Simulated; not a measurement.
Geometry relaxation, with input and output: C7H2 (part 2 of 2)

Continued. System: C7H2 (slab, 36 atoms in the cell). Method: DFT PBE, scalar-relativistic, plane waves, PAW, no spin polarisation; cutoff 420 eV, 5×5×1 k-mesh, Gaussian smearing of 0.05 eV. The structure derives from an entry of the Crystallography Open Database. The input holds or restrains some coordinates.

### Output, continued
```
--- Per-component energies (eV) ---
  E_band       = -792.274978
  E_kinetic    = 2697.056238
  E_local      = -67790.902128  (includes V_loc(G=0)·N_el)
  E_nonlocal   = 766.380908
  E_hartree    = 32753.616484
  E_xc         = -1433.652712
  E_vxc        = -1782.370456  (∫ρ·V_xc dr)
  E_paw        = -2782.984943  (= ΣΔE_a)
  E_vpaw       = -192.357818  (= ΣTr[D̂ρ^β])
  E_aug_tail   = -0.011903  (compensation charges beyond the density's cutoff)
  E_efield     = 0.054728  (sawtooth field / dipole correction)
  E_vefield    = 2.693195  (∫n·V_field dr)
  E_ewald      = 28655.173433
  E_smearing   = -0.000000  (= −TS)
  E_closure    = -0.000000  (closes the sum)
  Σ components = -7135.269896   (vs F -7135.269896, Δ=0.00e0)
--- Forces (eV/Å), atoms counted from 1 ---
  atom   1  C     -0.00526411    -0.00616390     1.83016513
  atom   2  C     -0.00526411     0.00616390     1.83016513
  atom   3  C      0.00505177    -0.01312991     1.66137063
  atom   4  C      0.00505177     0.01312991     1.66137063
  atom   5  C      0.57688852     0.00357953    -1.44991767
  atom   6  C      0.57688852    -0.00357953    -1.44991767
  atom   7  C     -0.57410088     0.00305045    -1.48215827
  atom   8  C     -0.57410088    -0.00305045    -1.48215827
  atom   9  C      0.58753264     0.00000000     0.40754426
  atom  10  C      0.50428386     0.00000000     0.71795143
  atom  11  C     -0.62068184     0.00000000     0.31700727
  atom  12  C     -0.48020765     0.00000000     0.58547335
  atom  13  C      0.00325788     0.00000000     0.00256250
  atom  14  C      0.00437327     0.00000000     0.00220622
  atom  15  C     -0.00526639     0.00000000     0.00138418
  atom  16  C     -0.00325898     0.00000000     0.00056743
  atom  17  C     -0.00637733     0.00220152    -0.00189465
  atom  18  C     -0.00637733    -0.00220152    -0.00189465
  atom  19  C      0.00537147     0.00364566    -0.00915663
  atom  20  C      0.00537147    -0.00364566    -0.00915663
  atom  21  C      0.00457334    -0.00084072     0.00172933
  atom  22  C      0.00457334     0.00084072     0.00172933
  atom  23  C     -0.00554173     0.00068293    -0.00110884
  atom  24  C     -0.00554173    -0.00068293    -0.00110884
  atom  25  C      0.00409749     0.00000000     0.44371606
  atom  26  C      0.00333473     0.00000000    -3.66743516
  atom  27  C     -0.00369640     0.00000000     0.00290245
  atom  28  C      0.00283023     0.00000000     0.00360258
  atom  29  H      0.00155864     0.00248553     0.00954160
  atom  30  H      0.00045122    -0.00249735     0.00861126
  atom  31  H      0.00045122     0.00249735     0.00861126
  atom  32  H      0.00155864    -0.00248553     0.00954160
  atom  33  H     -0.00092436    -0.00029543     0.01061789
  atom  34  H      0.00000712     0.00199888     0.01355614
  atom  35  H      0.00000712    -0.00199888     0.01355614
  atom  36  H     -0.00092436     0.00029543     0.01061789
  max |Σ_I F_I| component: 1.94e-4 eV/Å
--- Band table (eV; the first three rows and the last of 9) ---
  k-point 0: bands = ["-18.8815", "-17.5808", "-15.3248", "-14.5455", "-14.4796", "-14.3690", "-14.2746", "-13.8748", "-13.1188", "-12.9245", "-12.6512", "-12.3423", "-10.5298", "-10.3269", "-10.3159", "-10.1734", "-10.1449", "-9.8598", "-9.8119", "-9.7788", "-9.4796", "-9.3284", "-8.8039", "-8.0318", "-7.9154", "-7.2153", "-6.8069", "-6.7387", "-5.9223", "-5.4128", "-5.3202", "-5.2391", "-5.2309", "-5.2105", "-4.4866", "-4.4374", "-3.9506", "-3.9035", "-3.6234", "-3.5724", "-3.4849", "-2.7349", "-2.6818", "-2.3516", "-1.9714", "-1.8418", "-1.5457", "-0.9526", "-0.7452", "-0.6711", "-0.6256", "-0.3059", "-0.2479", "-0.1577", "0.2530", "0.3580", "0.7017", "1.5161", "1.7526", "2.1072", "3.3199", "3.5088", "4.4880", "5.5310", "6.2954", "6.6402", "6.6718", "6.6959", "6.7596", "7.2676", "7.3800", "7.4337", "7.8099", "8.0000", "8.0542", "8.1658", "8.2243", "8.6367", "8.8508", "9.1305", "9.5681", "9.7220", "9.8869", "10.1155", "10.2438", "10.2734", "10.2987", "10.3150", "10.3847", "10.4103", "10.5077", "10.5438", "10.8570", "10.8730", "11.0323", "11.1984"]
  k-point 1: bands = ["-18.6987", "-17.4021", "-16.0161", "-15.1468", "-14.8355", "-14.2016", "-14.1030", "-13.2835", "-12.9397", "-12.6729", "-12.2162", "-12.1623", "-11.7096", "-11.4846", "-10.5195", "-10.3383", "-10.2823", "-9.6631", "-9.5380", "-9.1936", "-8.9254", "-8.7879", "-8.6894", "-8.1331", "-6.9993", "-6.6963", "-6.3512", "-6.0559", "-5.8361", "-5.8118", "-5.7188", "-5.5023", "-5.3575", "-4.7589", "-4.5464", "-4.4456", "-3.9735", "-3.7424", "-3.5581", "-3.4328", "-3.3816", "-3.2514", "-2.7623", "-2.4304", "-2.2240", "-1.7269", "-1.6273", "-1.5028", "-1.4364", "-1.3821", "-0.8959", "-0.5787", "-0.4325", "-0.2602", "0.1041", "0.5475", "0.7016", "0.7412", "1.1841", "1.9258", "3.4831", "3.7060", "4.5057", "5.7301", "6.1152", "6.6875", "6.7536", "7.1896", "7.2227", "7.4095", "7.6681", "7.7647", "8.0396", "8.0721", "8.1732", "8.2950", "8.3725", "8.7679", "8.8409", "9.0641", "9.2993", "9.6454", "9.7696", "9.8505", "10.0214", "10.0494", "10.2867", "10.3169", "10.4153", "10.5035", "10.5295", "10.6558", "10.7835", "10.9051", "11.0610", "11.1543"]
  k-point 2: bands = ["-18.1528", "-17.2551", "-16.8637", "-15.9905", "-14.6377", "-13.8579", "-13.6920", "-13.5890", "-12.8545", "-12.7521", "-12.4145", "-12.1668", "-11.6772", "-11.6012", "-11.3531", "-11.0523", "-9.9561", "-9.3237", "-8.8278", "-8.7715", "-8.5847", "-8.4657", "-8.4352", "-6.7711", "-6.5694", "-6.5115", "-6.3248", "-6.0373", "-5.9329", "-5.8934", "-5.6286", "-4.9978", "-4.8903", "-4.4458", "-4.3069", "-4.2156", "-4.1504", "-3.8206", "-3.5660", "-3.4820", "-3.2740", "-3.2480", "-3.0193", "-2.9149", "-2.7143", "-2.6587", "-2.0988", "-1.9539", "-1.7795", "-1.7326", "-1.2124", "-1.1363", "-0.9525", "-0.8124", "-0.8025", "0.1160", "0.4833", "0.6580", "0.9465", "1.5782", "3.7331", "4.2928", "4.4472", "5.2066", "6.3119", "6.9675", "7.1034", "7.1709", "7.4301", "7.8734", "7.9311", "8.2081", "8.3052", "8.3858", "8.5034", "8.6089", "8.6447", "8.7779", "8.8751", "9.0360", "9.1253", "9.2536", "9.3832", "9.4210", "9.5743", "9.9407", "10.0521", "10.3081", "10.3611", "10.5736", "10.8152", "10.8212", "10.9247", "10.9822", "11.0275", "11.2113"]
  k-point 8: bands = ["-17.6307", "-16.7411", "-16.5147", "-16.0399", "-15.6420", "-15.1690", "-14.7783", "-13.9543", "-13.8664", "-13.1033", "-12.4847", "-11.7869", "-11.1984", "-10.6233", "-10.5794", "-9.8289", "-9.6321", "-8.8007", "-8.5309", "-8.1952", "-8.0517", "-7.4604", "-7.0758", "-6.9256", "-6.6186", "-6.2886", "-6.0987", "-6.0485", "-5.7637", "-5.5917", "-5.4136", "-5.3680", "-5.0941", "-4.9098", "-4.6634", "-4.4842", "-4.3288", "-4.2382", "-3.9232", "-3.6245", "-3.5827", "-3.2816", "-3.1824", "-3.0370", "-2.8874", "-2.7927", "-2.5791", "-2.4662", "-2.2327", "-2.0270", "-1.8646", "-1.6237", "-1.5048", "-1.1613", "-1.0194", "-0.8319", "-0.6201", "-0.2384", "1.2376", "1.8293", "3.6822", "4.3189", "4.9761", "5.6852", "5.8114", "6.3645", "6.9454", "7.0462", "7.1903", "7.4828", "7.6436", "7.9658", "8.0604", "8.7388", "9.0047", "9.0744", "9.2791", "9.4143", "9.5633", "9.6891", "9.8609", "9.9257", "9.9814", "10.1457", "10.3864", "10.4293", "10.6171", "10.6884", "10.7785", "10.8896", "10.9693", "11.1492", "11.2576", "11.3982", "11.4874", "11.6182"]
--- Relaxed structure (4 steps of the walk, 4 accepted, 0 SCFs on fresh bases) ---
  F+E_penalty+E_count = -7135.26989629 eV   max|allowed force component| = 9.157e-3 eV/Å
  atoms:
    - { symbol: C, position: [0.5, 0.5, 0.24668610490000004] }
    - { symbol: C, position: [0.5, 0.0, 0.24668610490000004] }
    - { symbol: C, position: [0.0, 0.5, 0.24668610490000004] }
    - { symbol: C, position: [0.0, 0.0, 0.24668610490000004] }
    - { symbol: C, position: [0.75, 0.5, 0.294028991] }
    - { symbol: C, position: [0.75, 0.0, 0.294028991] }
    - { symbol: C, position: [0.25, 0.5, 0.294028991] }
    - { symbol: C, position: [0.25, 0.0, 0.294028991] }
    - { symbol: C, position: [0.75, 0.75, 0.3413718772] }
    - { symbol: C, position: [0.75, 0.25, 0.3413718772] }
    - { symbol: C, position: [0.25, 0.75, 0.3413718772] }
    - { symbol: C, position: [0.25, 0.25, 0.3413718772] }
    - { symbol: C, position: [0.000696234720834496, 0.75, 0.3936212667125479] }
    - { symbol: C, position: [0.0014655489013973367, 0.25, 0.39394287689161894] }
    - { symbol: C, position: [0.4994288209294235, 0.75, 0.38619873801300325] }
    - { symbol: C, position: [0.4995876328811124, 0.25, 0.3869337086176587] }
    - { symbol: C, position: [0.0013455524864962206, -0.0019206736182275535, 0.4450107281387371] }
    - { symbol: C, position: [0.0013455524864962206, 0.5019206736182276, 0.4450107281387371] }
    - { symbol: C, position: [0.49821549729936326, -0.0041191648347029255, 0.4319887503028157] }
    - { symbol: C, position: [0.49821549729936326, 0.5041191648347029, 0.4319887503028157] }
    - { symbol: C, position: [0.26993632906030307, -0.0036514064711236126, 0.4899128221513158] }
    - { symbol: C, position: [0.26993632906030307, 0.5036514064711237, 0.4899128221513158] }
    - { symbol: C, position: [0.7329924125267028, -0.0012751810274477214, 0.4879693035779322] }
    - { symbol: C, position: [0.7329924125267028, 0.5012751810274477, 0.4879693035779322] }
    - { symbol: C, position: [0.3651468752656847, 0.25, 0.5219339643] }
    - { symbol: C, position: [0.3621801225331393, 0.75, 0.5366744534] }
    - { symbol: C, position: [0.6385274396399319, 0.25, 0.5233790174289492] }
    - { symbol: C, position: [0.6361531309727816, 0.75, 0.5245171345667043] }
    - { symbol: H, position: [0.5, 0.642297379, 0.2067119476] }
    - { symbol: H, position: [0.5, 0.357702621, 0.2067119476] }
    - { symbol: H, position: [0.5, 0.142297379, 0.2067119476] }
    - { symbol: H, position: [0.5, -0.142297379, 0.2067119476] }
    - { symbol: H, position: [0.0, 0.3577812996, 0.2066501452] }
    - { symbol: H, position: [0.0, 0.6422187004, 0.2066501452] }
    - { symbol: H, position: [0.0, -0.1422187004, 0.2066501452] }
    - { symbol: H, position: [0.0, 0.1422187004, 0.2066501452] }
```

### Trajectory as extended XYZ (Å, eV, eV/Å), 3 of the 4 frames kept, from step=1 to step=4
```
36
Lattice="5.0508 0.0000 0.0000 0.0000 5.0508 0.0000 0.0000 0.0000 18.8596" Properties=species:S:1:pos:R:3:forces:R:3 step=1 energy=-7135.22020
C     2.5254    2.5254    4.6524   -0.0023  -0.0062   1.8262
C     2.5254    0.0000    4.6524   -0.0023   0.0062   1.8262
C     0.0000    2.5254    4.6524    0.0030  -0.0143   1.6562
C     0.0000    0.0000    4.6524    0.0030   0.0143   1.6562
C     3.7881    2.5254    5.5453    0.5953   0.0109  -1.5303
C     3.7881    0.0000    5.5453    0.5953  -0.0109  -1.5303
C     1.2627    2.5254    5.5453   -0.5876   0.0082  -1.5505
C     1.2627    0.0000    5.5453   -0.5876  -0.0082  -1.5505
C     3.7881    3.7881    6.4381    0.6193   0.0000   0.1372
C     3.7881    1.2627    6.4381    0.5843   0.0000   0.3163
C     1.2627    3.7881    6.4381   -0.6480   0.0000   0.1143
C     1.2627    1.2627    6.4381   -0.5756   0.0000   0.2530
C     0.0018    3.7881    7.4150   -0.0104   0.0000  -0.0086
C     0.0040    1.2627    7.4184    0.0332   0.0000   0.0053
C     2.5236    3.7881    7.2757    0.0474   0.0000  -0.0371
C     2.5245    1.2627    7.2826    0.0411   0.0000   0.1021
C     0.0040   -0.0051    8.3754    0.0319  -0.0922   0.0736
C     0.0040    2.5305    8.3754    0.0319   0.0922   0.0736
C     2.5206   -0.0107    8.1263   -0.1937  -0.4181   0.3290
C     2.5206    2.5361    8.1263   -0.1937   0.4181   0.3290
C     1.3601   -0.0103    9.2024    0.2758  -0.1404   0.8117
C     1.3601    2.5357    9.2024    0.2758   0.1404   0.8117
C     3.6992   -0.0032    9.1838    0.0885  -0.0170   0.1024
C     3.6992    2.5286    9.1838    0.0885   0.0170   0.1024
C     1.8399    1.2627    9.8435   -0.1945   0.0000  -0.1676
C     1.8309    3.7881   10.1215   -0.0710   0.0000  -4.3153
C     3.2203    1.2627    9.8577    0.0438   0.0000   0.0164
C     3.2154    3.7881    9.8682   -0.2953   0.0000   0.0637
H     2.5254    3.2441    3.8985    0.0010   0.0019   0.0100
H     2.5254    1.8067    3.8985   -0.0004  -0.0020   0.0083
H     2.5254    0.7187    3.8985   -0.0004   0.0020   0.0083
H     2.5254   -0.7187    3.8985    0.0010  -0.0019   0.0100
H     0.0000    1.8071    3.8973    0.0001  -0.0005   0.0094
H     0.0000    3.2437    3.8973    0.0009   0.0015   0.0138
H     0.0000   -0.7183    3.8973    0.0009  -0.0015   0.0138
H     0.0000    0.7183    3.8973    0.0001   0.0005   0.0094
36
Lattice="5.0508 0.0000 0.0000 0.0000 5.0508 0.0000 0.0000 0.0000 18.8596" Properties=species:S:1:pos:R:3:forces:R:3 step=3 energy=-7135.26969
C     2.5254    2.5254    4.6524   -0.0051  -0.0061   1.8303
C     2.5254    0.0000    4.6524   -0.0051   0.0061   1.8303
C     0.0000    2.5254    4.6524    0.0050  -0.0134   1.6613
C     0.0000    0.0000    4.6524    0.0050   0.0134   1.6613
C     3.7881    2.5254    5.5453    0.5778   0.0034  -1.4515
C     3.7881    0.0000    5.5453    0.5778  -0.0034  -1.4515
C     1.2627    2.5254    5.5453   -0.5747   0.0023  -1.4833
C     1.2627    0.0000    5.5453   -0.5747  -0.0023  -1.4833
C     3.7881    3.7881    6.4381    0.5916   0.0000   0.4050
C     3.7881    1.2627    6.4381    0.5022   0.0000   0.7204
C     1.2627    3.7881    6.4381   -0.6228   0.0000   0.3120
C     1.2627    1.2627    6.4381   -0.4819   0.0000   0.5879
C     0.0035    3.7881    7.4234    0.0025   0.0000   0.0212
C     0.0069    1.2627    7.4295    0.0161   0.0000   0.0170
C     2.5226    3.7881    7.2829   -0.0067   0.0000   0.0345
C     2.5235    1.2627    7.2975   -0.0066   0.0000   0.0032
C     0.0072   -0.0095    8.3935   -0.0353  -0.0039  -0.0314
C     0.0072    2.5350    8.3935   -0.0353   0.0039  -0.0314
C     2.5162   -0.0209    8.1473    0.0208   0.0069  -0.0277
C     2.5162    2.5463    8.1473    0.0208  -0.0069  -0.0277
C     1.3634   -0.0180    9.2381    0.0003  -0.0150   0.0462
C     1.3634    2.5434    9.2381    0.0003   0.0150   0.0462
C     3.7017   -0.0067    9.2040    0.0060   0.0170  -0.0143
C     3.7017    2.5321    9.2040    0.0060  -0.0170  -0.0143
C     1.8438    1.2627    9.8435   -0.0103   0.0000   0.4339
C     1.8287    3.7881   10.1215   -0.0255   0.0000  -3.6762
C     3.2242    1.2627    9.8718    0.0141   0.0000  -0.0122
C     3.2116    3.7881    9.8923    0.0351   0.0000   0.0088
H     2.5254    3.2441    3.8985    0.0016   0.0025   0.0095
H     2.5254    1.8067    3.8985    0.0004  -0.0025   0.0086
H     2.5254    0.7187    3.8985    0.0004   0.0025   0.0086
H     2.5254   -0.7187    3.8985    0.0016  -0.0025   0.0095
H     0.0000    1.8071    3.8973   -0.0009  -0.0003   0.0106
H     0.0000    3.2437    3.8973    0.0000   0.0020   0.0136
H     0.0000   -0.7183    3.8973    0.0000  -0.0020   0.0136
H     0.0000    0.7183    3.8973   -0.0009   0.0003   0.0106
36
Lattice="5.0508 0.0000 0.0000 0.0000 5.0508 0.0000 0.0000 0.0000 18.8596" Properties=species:S:1:pos:R:3:forces:R:3 step=4 energy=-7135.26990
C     2.5254    2.5254    4.6524   -0.0053  -0.0062   1.8302
C     2.5254    0.0000    4.6524   -0.0053   0.0062   1.8302
C     0.0000    2.5254    4.6524    0.0051  -0.0131   1.6614
C     0.0000    0.0000    4.6524    0.0051   0.0131   1.6614
C     3.7881    2.5254    5.5453    0.5769   0.0036  -1.4499
C     3.7881    0.0000    5.5453    0.5769  -0.0036  -1.4499
C     1.2627    2.5254    5.5453   -0.5741   0.0031  -1.4822
C     1.2627    0.0000    5.5453   -0.5741  -0.0031  -1.4822
C     3.7881    3.7881    6.4381    0.5875   0.0000   0.4075
C     3.7881    1.2627    6.4381    0.5043   0.0000   0.7180
C     1.2627    3.7881    6.4381   -0.6207   0.0000   0.3170
C     1.2627    1.2627    6.4381   -0.4802   0.0000   0.5855
C     0.0035    3.7881    7.4235    0.0033   0.0000   0.0026
C     0.0074    1.2627    7.4296    0.0044   0.0000   0.0022
C     2.5225    3.7881    7.2836   -0.0053   0.0000   0.0014
C     2.5233    1.2627    7.2974   -0.0033   0.0000   0.0006
C     0.0068   -0.0097    8.3927   -0.0064   0.0022  -0.0019
C     0.0068    2.5351    8.3927   -0.0064  -0.0022  -0.0019
C     2.5164   -0.0208    8.1471    0.0054   0.0036  -0.0092
C     2.5164    2.5462    8.1471    0.0054  -0.0036  -0.0092
C     1.3634   -0.0184    9.2396    0.0046  -0.0008   0.0017
C     1.3634    2.5439    9.2396    0.0046   0.0008   0.0017
C     3.7022   -0.0064    9.2029   -0.0055   0.0007  -0.0011
C     3.7022    2.5319    9.2029   -0.0055  -0.0007  -0.0011
C     1.8443    1.2627    9.8435    0.0041   0.0000   0.4437
C     1.8293    3.7881   10.1215    0.0033   0.0000  -3.6674
C     3.2251    1.2627    9.8707   -0.0037   0.0000   0.0029
C     3.2131    3.7881    9.8922    0.0028   0.0000   0.0036
H     2.5254    3.2441    3.8985    0.0016   0.0025   0.0095
H     2.5254    1.8067    3.8985    0.0005  -0.0025   0.0086
H     2.5254    0.7187    3.8985    0.0005   0.0025   0.0086
H     2.5254   -0.7187    3.8985    0.0016  -0.0025   0.0095
H     0.0000    1.8071    3.8973   -0.0009  -0.0003   0.0106
H     0.0000    3.2437    3.8973    0.0000   0.0020   0.0136
H     0.0000   -0.7183    3.8973    0.0000  -0.0020   0.0136
H     0.0000    0.7183    3.8973   -0.0009   0.0003   0.0106
```

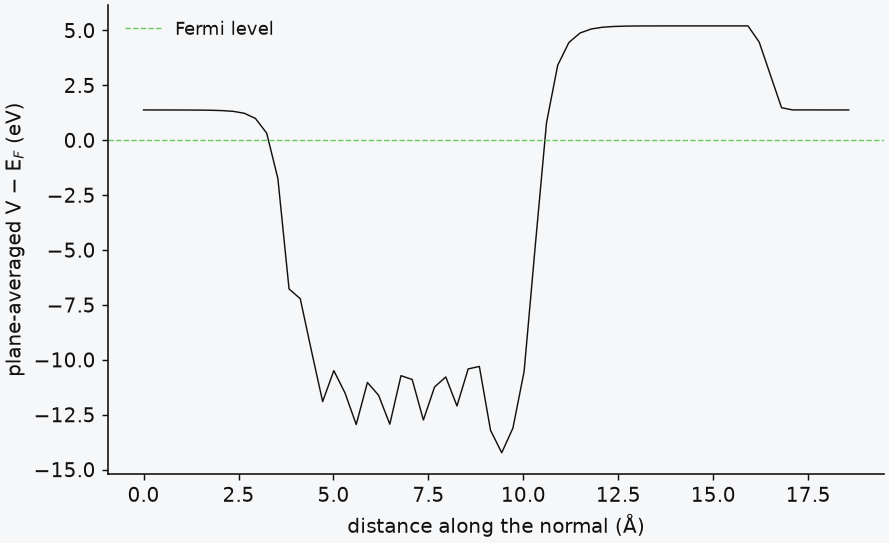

Fig. 1: Plane average of the electrostatic potential energy of an electron across the cell, from the Fermi level. The vacuum level lies 5.21 eV above the Fermi level on the upper side and 1.38 eV on the lower.

Run time: the PBE relaxation behind this (36 atoms in its input) needed 19 s on 4 threads of AMD EPYC 9R45 (Zen 5), with a peak memory of 1.3 GiB. Command: `dft run input.yaml --threads 4 --pin off --max-ram 12288MiB --backend cpu --events-out ev --progress --plain --runs-dir out`. The host was shared, and the program was a development build.
